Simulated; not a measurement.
## Band-structure calculation of SrPt2As2 (part 2 of 2)

Continued. System: SrPt2As2 (P2₁/c, 20 atoms in the cell). Method: DFT r2SCAN, scalar-relativistic, plane waves, PAW, no spin polarisation; cutoff 500 eV, 4×8×4 k-mesh, Gaussian smearing of 0.05 eV. The structure derives from a Materials Project entry.

Geometry of the input (Å; fractional positions):
```
9.9357  0.0000  0.0140
0.0000  4.5601  0.0000
-0.1100  0.0000  8.8331
Sr 0.2469  0.2369  0.6274
Sr 0.2469  0.2631  0.1274
Sr 0.7531  0.7369  0.8726
Sr 0.7531  0.7631  0.3726
As -0.0049  0.7460  0.6235
As -0.0049  0.7540  0.1235
As 0.3715  0.7972  0.3872
As 1.0049  0.2540  0.3765
As 0.6285  0.2028  0.6128
As 1.0049  0.2460  0.8765
As 0.3715  0.7028  0.8872
As 0.6285  0.2972  0.1128
Pt 0.5035  0.3351  0.3581
Pt 0.5035  0.1649  0.8581
Pt 0.8813  0.2518  0.1256
Pt 0.4965  0.6649  0.6419
Pt 0.8813  0.2482  0.6256
Pt 0.1187  0.7482  0.8744
Pt 0.1187  0.7518  0.3744
Pt 0.4965  0.8351  0.1419
```

**Output, continued**
```
  k-point 1: bands = ["-86.1903", "-86.1903", "-86.1902", "-86.1902", "-85.9235", "-85.9216", "-85.9184", "-85.9165", "-39.8625", "-39.8624", "-39.8614", "-39.8613", "-39.8292", "-39.8289", "-39.8278", "-39.8269", "-39.8153", "-39.8150", "-39.8135", "-39.8132", "-39.7568", "-39.7551", "-39.7023", "-39.6926", "-39.5793", "-39.5747", "-39.5729", "-39.5691", "-39.4253", "-39.4219", "-39.4024", "-39.3995", "-22.3116", "-22.3116", "-22.3115", "-22.3111", "-22.3083", "-22.3082", "-22.3081", "-22.3078",
      "-22.3064", "-22.3049", "-22.3038", "-22.3000", "-22.2999", "-22.2995", "-22.2987", "-22.2984", "-22.2983", "-22.2980", "-22.2979", "-22.2976", "-22.2975", "-22.2960", "-22.2917", "-22.2916", "-22.2913", "-22.2912", "-22.2833", "-22.2745", "-22.2505", "-22.2494", "-22.2473", "-22.2460", "-22.2419", "-22.2414", "-22.2401", "-22.2370", "-22.2232", "-22.2202", "-22.2158", "-22.2126", "-21.8127", "-21.8116", "-21.8091", "-21.8086", "-3.4000", "-3.3778", "-3.3703", "-3.3394",
      "-3.3165", "-3.3101", "-3.2733", "-3.2730", "-3.2451", "-3.2431", "-3.2335", "-3.2323", "0.8077", "1.5797", "1.7868", "2.2436", "2.5604", "2.5694", "2.7704", "3.5718", "7.9116", "8.1376", "8.1702", "8.2649", "8.4335", "8.6140", "8.6552", "8.7422", "8.7649", "9.0078", "9.0291", "9.0754", "9.1432", "9.2830", "9.3443", "9.4924", "9.5424", "9.5654", "9.8401", "9.8902", "10.2774", "10.3848", "10.4041", "10.4853",
      "10.6346", "10.7016", "10.8701", "10.9618", "10.9977", "11.0364", "11.1241", "11.2082", "11.2309", "11.3359", "11.4326", "11.4914", "11.5281", "11.6365", "11.7003", "11.7571", "12.1127", "12.3696", "12.3832", "12.8141", "12.8292", "12.8885", "13.0378", "13.1822", "13.4046", "13.7340", "13.7858", "14.1399", "14.3893", "14.5463", "14.7207", "14.8564", "15.1250", "15.5228", "15.5566", "15.7240", "16.0203", "16.3163", "16.4193", "16.7874",
      "16.8117", "16.9315", "17.0185", "17.1595", "17.3254", "17.5629", "18.1116", "18.1562", "18.4342", "18.7990", "18.8789", "19.1537", "19.1989", "19.4219", "19.4744", "19.5804", "19.6612", "19.7089", "20.0660", "20.1843", "20.2966", "20.3289", "20.3870", "20.3966", "20.5496", "20.7985", "21.2286", "21.3553", "21.4957", "21.6075", "21.7854", "21.9143", "22.2336", "22.2779", "22.7546", "22.7878", "22.9367", "23.2194", "23.2325", "23.3400",
      "23.5096", "23.6859", "24.0127", "24.2015", "24.4119", "24.8620", "24.9599", "25.0737", "25.3968", "25.5046", "25.7303", "25.7796", "25.9105", "26.1030", "26.3454", "26.4737", "26.6304", "26.7249", "26.9929", "27.1154", "27.4877", "27.6530", "27.9179", "27.9287", "28.1586", "28.2788", "28.4140", "28.4896", "28.8040", "28.9261"]
  k-point 2: bands = ["-86.1903", "-86.1903", "-86.1902", "-86.1902", "-85.9227", "-85.9227", "-85.9172", "-85.9172", "-39.8624", "-39.8624", "-39.8613", "-39.8613", "-39.8290", "-39.8290", "-39.8274", "-39.8274", "-39.8151", "-39.8151", "-39.8133", "-39.8133", "-39.7561", "-39.7561", "-39.6974", "-39.6974", "-39.5770", "-39.5770", "-39.5709", "-39.5709", "-39.4238", "-39.4238", "-39.4008", "-39.4008", "-22.3116", "-22.3116", "-22.3113", "-22.3113", "-22.3082", "-22.3082", "-22.3080", "-22.3080",
      "-22.3055", "-22.3055", "-22.3014", "-22.3014", "-22.2998", "-22.2998", "-22.2985", "-22.2985", "-22.2984", "-22.2984", "-22.2981", "-22.2981", "-22.2978", "-22.2978", "-22.2916", "-22.2916", "-22.2913", "-22.2913", "-22.2780", "-22.2780", "-22.2501", "-22.2501", "-22.2465", "-22.2465", "-22.2418", "-22.2418", "-22.2384", "-22.2384", "-22.2220", "-22.2220", "-22.2139", "-22.2139", "-21.8109", "-21.8109", "-21.8101", "-21.8101", "-3.3755", "-3.3755", "-3.3240", "-3.3240",
      "-3.3202", "-3.3202", "-3.3101", "-3.3101", "-3.2404", "-3.2404", "-3.2387", "-3.2387", "1.1176", "1.1176", "1.9806", "1.9806", "2.6038", "2.6038", "3.2431", "3.2431", "8.0560", "8.0560", "8.2640", "8.2640", "8.4413", "8.4413", "8.7077", "8.7077", "8.8040", "8.8040", "9.0261", "9.0261", "9.2720", "9.2720", "9.3956", "9.3956", "9.6838", "9.6838", "9.8936", "9.8936", "10.0831", "10.0831", "10.3784", "10.3784",
      "10.6894", "10.6894", "11.0016", "11.0016", "11.0444", "11.0444", "11.2225", "11.2225", "11.2377", "11.2377", "11.5473", "11.5473", "11.6976", "11.6976", "11.9089", "11.9089", "12.1328", "12.1328", "12.4564", "12.4564", "12.8218", "12.8218", "13.1745", "13.1745", "13.5826", "13.5826", "14.0423", "14.0423", "14.1997", "14.1997", "14.7446", "14.7446", "15.2285", "15.2285", "15.9275", "15.9275", "16.0917", "16.0917", "16.5017", "16.5017",
      "16.9124", "16.9124", "17.0412", "17.0412", "17.6111", "17.6111", "18.1763", "18.1763", "18.4382", "18.4382", "18.6973", "18.6973", "19.5360", "19.5360", "19.5752", "19.5752", "19.7315", "19.7315", "20.0882", "20.0882", "20.4392", "20.4392", "20.5644", "20.5644", "20.7604", "20.7604", "20.9686", "20.9686", "21.4580", "21.4580", "22.0092", "22.0092", "22.4086", "22.4086", "22.5733", "22.5733", "23.0767", "23.0767", "23.5190", "23.5190",
      "24.1470", "24.1470", "24.3261", "24.3261", "24.3863", "24.3863", "24.8603", "24.8603", "25.0891", "25.0891", "25.4684", "25.4684", "25.6493", "25.6493", "26.2176", "26.2176", "26.5251", "26.5251", "26.9809", "26.9809", "27.8960", "27.8960", "28.1042", "28.1042", "28.3013", "28.3013", "28.5103", "28.5103", "28.8953", "28.8953"]
  k-point 49: bands = ["-86.1903", "-86.1903", "-86.1903", "-86.1903", "-85.9214", "-85.9214", "-85.9185", "-85.9185", "-39.8629", "-39.8629", "-39.8615", "-39.8615", "-39.8284", "-39.8284", "-39.8280", "-39.8280", "-39.8154", "-39.8154", "-39.8135", "-39.8135", "-39.7577", "-39.7577", "-39.6998", "-39.6998", "-39.5739", "-39.5739", "-39.5719", "-39.5719", "-39.4141", "-39.4141", "-39.4093", "-39.4093", "-22.3117", "-22.3117", "-22.3115", "-22.3115", "-22.3084", "-22.3084", "-22.3083", "-22.3083",
      "-22.3017", "-22.3017", "-22.3013", "-22.3013", "-22.2995", "-22.2995", "-22.2985", "-22.2985", "-22.2985", "-22.2985", "-22.2978", "-22.2978", "-22.2917", "-22.2917", "-22.2916", "-22.2916", "-22.2909", "-22.2909", "-22.2892", "-22.2892", "-22.2513", "-22.2513", "-22.2506", "-22.2506", "-22.2397", "-22.2397", "-22.2395", "-22.2395", "-22.2176", "-22.2176", "-22.2173", "-22.2173", "-21.8076", "-21.8076", "-21.8075", "-21.8075", "-3.3535", "-3.3535", "-3.3505", "-3.3505",
      "-3.3141", "-3.3141", "-3.3091", "-3.3091", "-3.2866", "-3.2866", "-3.2851", "-3.2851", "2.2876", "2.2876", "2.3494", "2.3494", "2.5038", "2.5038", "2.5515", "2.5515", "7.6516", "7.6516", "7.8086", "7.8086", "8.2201", "8.2201", "8.2716", "8.2716", "9.2579", "9.2579", "9.6208", "9.6208", "9.7254", "9.7254", "9.7401", "9.7401", "9.7411", "9.7411", "10.1196", "10.1196", "10.3445", "10.3445", "10.4447", "10.4447",
      "10.6434", "10.6434", "10.6532", "10.6532", "11.0446", "11.0446", "11.0477", "11.0477", "11.3005", "11.3005", "11.3084", "11.3084", "11.4528", "11.4528", "11.5147", "11.5147", "11.6018", "11.6018", "11.6798", "11.6798", "12.4144", "12.4144", "12.4400", "12.4400", "12.9711", "12.9711", "13.1874", "13.1874", "13.6947", "13.6947", "14.1477", "14.1477", "14.2261", "14.2261", "14.9920", "14.9920", "16.9322", "16.9322", "16.9865", "16.9865",
      "17.7239", "17.7239", "17.8031", "17.8031", "18.9072", "18.9072", "19.1329", "19.1329", "19.2171", "19.2171", "19.7437", "19.7437", "19.7745", "19.7745", "20.2175", "20.2175", "20.4588", "20.4588", "20.6417", "20.6417", "20.9188", "20.9188", "20.9751", "20.9751", "21.3015", "21.3015", "21.5577", "21.5577", "21.8022", "21.8022", "22.0101", "22.0101", "22.5678", "22.5678", "22.7643", "22.7643", "23.2348", "23.2348", "23.6250", "23.6250",
      "23.9631", "23.9631", "24.1615", "24.1615", "24.9785", "24.9785", "25.0255", "25.0255", "25.4838", "25.4838", "25.7580", "25.7580", "25.9029", "25.9029", "26.2220", "26.2220", "26.5321", "26.5321", "27.1531", "27.1531", "27.2013", "27.2013", "27.4136", "27.4136", "27.6798", "27.6798", "28.0276", "28.0276", "28.4143", "28.4143"]
--- Löwdin populations: 20 sites ---
  site symbol       q [e]
     0     Sr      8.3925
     1     Sr      8.3925
     2     Sr      8.3925
     3     Sr      8.3925
     4     As     15.5102
     5     As     15.5102
     6     As     15.5871
     7     As     15.5102
     8     As     15.5871
     9     As     15.5102
    10     As     15.5871
    11     As     15.5871
    12     Pt     17.9134
    13     Pt     17.9134
    14     Pt     17.8561
    15     Pt     17.9134
    16     Pt     17.8561
    17     Pt     17.8561
    18     Pt     17.8561
    19     Pt     17.9134
  spilling = 0.009747 (of n_electrons = 304.000000)
```

**File populations.tsv**
```
# site	symbol	l	j	q
# orbitals = lowdin
# n_electrons = 304.000000
# spilling = 0.009747
0	Sr	0_4S	-	1.981721
0	Sr	0_5S	-	0.420892
0	Sr	1_4P	-	5.989841
1	Sr	0_4S	-	1.981721
1	Sr	0_5S	-	0.420892
1	Sr	1_4P	-	5.989841
2	Sr	0_4S	-	1.981721
2	Sr	0_5S	-	0.420892
2	Sr	1_4P	-	5.989841
3	Sr	0_4S	-	1.981721
3	Sr	0_5S	-	0.420892
3	Sr	1_4P	-	5.989841
4	As	0_4S	-	1.780783
4	As	1_4P	-	3.730330
4	As	2_3D	-	9.999072
5	As	0_4S	-	1.780783
5	As	1_4P	-	3.730330
5	As	2_3D	-	9.999072
6	As	0_4S	-	1.735925
6	As	1_4P	-	3.851989
6	As	2_3D	-	9.999224
7	As	0_4S	-	1.780783
7	As	1_4P	-	3.730330
7	As	2_3D	-	9.999072
8	As	0_4S	-	1.735925
8	As	1_4P	-	3.851989
8	As	2_3D	-	9.999224
9	As	0_4S	-	1.780783
9	As	1_4P	-	3.730330
9	As	2_3D	-	9.999072
10	As	0_4S	-	1.735925
10	As	1_4P	-	3.851989
10	As	2_3D	-	9.999224
11	As	0_4S	-	1.735925
11	As	1_4P	-	3.851989
11	As	2_3D	-	9.999224
12	Pt	0_5S	-	1.980952
12	Pt	0_6S	-	0.819530
12	Pt	1_5P	-	5.994202
12	Pt	2_5D	-	9.118678
13	Pt	0_5S	-	1.980952
13	Pt	0_6S	-	0.819530
13	Pt	1_5P	-	5.994202
13	Pt	2_5D	-	9.118678
14	Pt	0_5S	-	1.975475
14	Pt	0_6S	-	0.833341
14	Pt	1_5P	-	5.992482
14	Pt	2_5D	-	9.054802
15	Pt	0_5S	-	1.980952
15	Pt	0_6S	-	0.819530
15	Pt	1_5P	-	5.994202
15	Pt	2_5D	-	9.118678
16	Pt	0_5S	-	1.975475
16	Pt	0_6S	-	0.833341
16	Pt	1_5P	-	5.992482
16	Pt	2_5D	-	9.054802
17	Pt	0_5S	-	1.975475
17	Pt	0_6S	-	0.833341
17	Pt	1_5P	-	5.992482
17	Pt	2_5D	-	9.054802
18	Pt	0_5S	-	1.975475
18	Pt	0_6S	-	0.833341
18	Pt	1_5P	-	5.992482
18	Pt	2_5D	-	9.054802
19	Pt	0_5S	-	1.980952
19	Pt	0_6S	-	0.819530
19	Pt	1_5P	-	5.994202
19	Pt	2_5D	-	9.118678
```

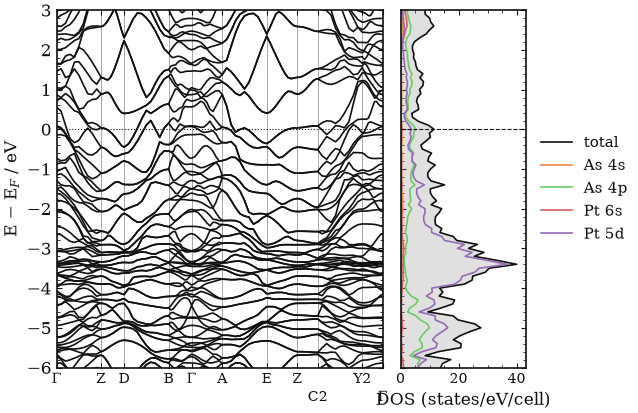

**Figure 1.** Band structure along Γ–Z–D–B–Γ–A–E–Z–C2–Y2–Γ and density of states (projected on Löwdin-orthogonalised atomic shells), with energies from the Fermi level. Bands cross the Fermi level: a metal at this level of theory.

**Summary**

```csv
quantity,value
outcome,converged
space group (tolerance 0.01 Å),P2₁/c (14)
electrons treated,304
free energy,−153448.4913 eV
Fermi energy,14.587 eV
gap on the k-point mesh,none (metallic)
pressure,0.09 GPa
largest force (length of the vector),0.010 eV/Å
wall time,3 min (CPU time 24 min)
peak memory,11 GiB
```

Spin–orbit coupling is left out, which matters for Pt.

Hardware used: 8 threads of Intel Xeon 6975P-C (Granite Rapids). The host was shared with other jobs. The program was a development build.
